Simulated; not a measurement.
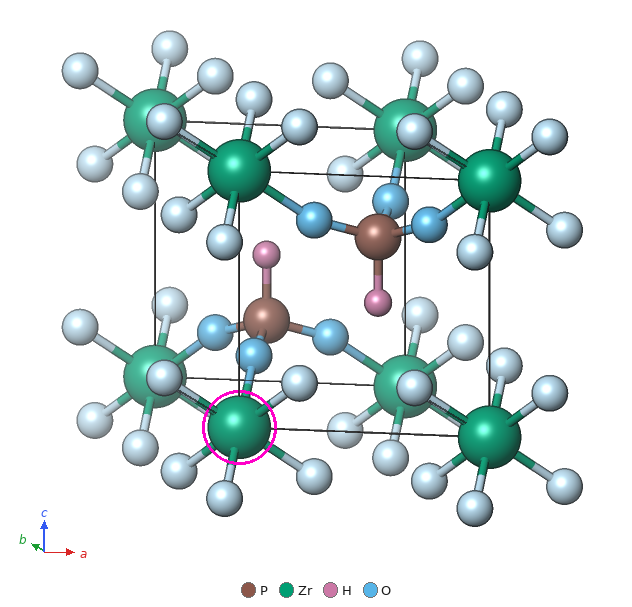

The image is a ball-and-stick drawing of a crystal, viewed slightly off an axis. The wireframe shows the conventional unit cell. Atoms of adjacent cells appear where they bond to atoms in the box, in fainter colours.

The cell is given by a = 5.400 Å, b = 5.400 Å, c = 5.560 Å, α = 90.00°, β = 90.00°, γ = 120.00°.

Question: Work out the formula from the picture.

Answer: ZrP$_{2}$H$_{2}$O$_{6}$. The cell holds 1 Zr, 2 P, 2 H, 6 O, counting shared atoms by their share.

Question: What element is marked by the ring, and how is it coordinated?

Answer: It is the only zirconium atom in the cell, bonded to six O in an octahedral arrangement at about 2.1 Å.

Question: What are the neighbours of H?

Answer: One P at about 1.4 Å.

Question: What lies around O?

Answer: One P and one Zr (about 1.5 Å to P, 2.1 Å to Zr).

Shown is a structure as deposited in the Crystallography Open Database, scaled to 99.0 % of the listed volume, as it stood before any relaxation. It was run through an electronic-structure code as a DFT input.

At this level of theory the cell isn't at rest (force components up to 0.6 eV/Å), so its distances can differ from those at equilibrium, the more so the softer the solid.

Time and hardware: the run behind this (11 atoms in its input) took 2.1 min on one thread (processor not recorded). The program was a development build.
